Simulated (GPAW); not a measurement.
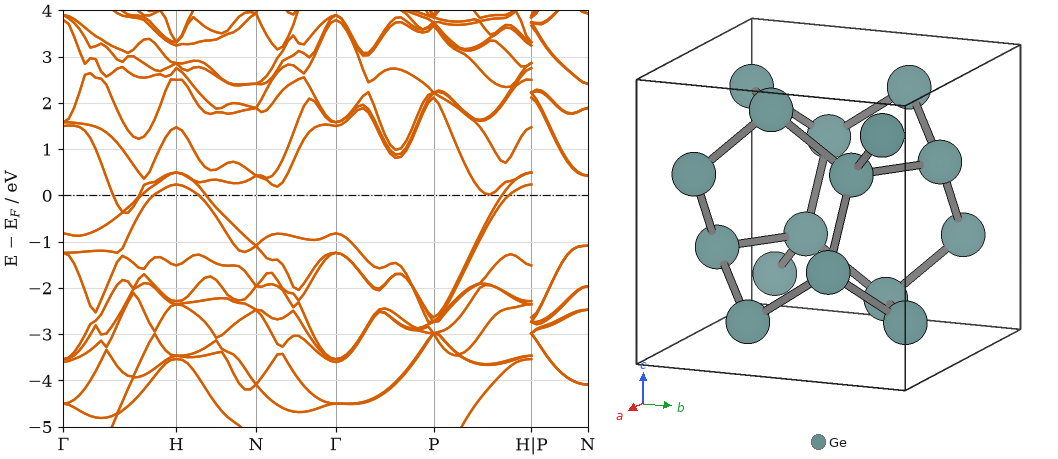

Band structure, beside the structure. Energies are counted from the Fermi level.

The material is Ge, space group Ia-3, 8 atoms in the primitive cell; cubic a = 6.968 Å.

Computed with GPAW: PBEsol, PAW data sets generated in the run's folder for this functional, spin-orbit coupling, no magnetisation, 6×6×6 k mesh, 600 eV cutoff, Fermi-Dirac smearing of 0.05 eV.

Is there a gap at the Fermi level?

Answer. A metal: bands cross the Fermi level along this path.

Which levels at Γ lie nearest to the Fermi level?

Answer. At Γ the nearest levels lie 0.82 eV below and 1.50 eV above the Fermi level.

Spin-orbit coupling was added after a scalar SCF, so levels and gaps hold it while energy, forces, pressure and moments don't. This program's spin-orbit splittings come out too wide for heavy elements. This isn't the form of Ge at room conditions, which is diamond. Bands are joined in order of energy, so crossings between the computed points show as kinks or gaps.

Timing: the PBEsol band structure behind this (8 atoms in its input) needed 8.5 min on one thread of Arm Neoverse V1. The host was shared, so the time is rough.
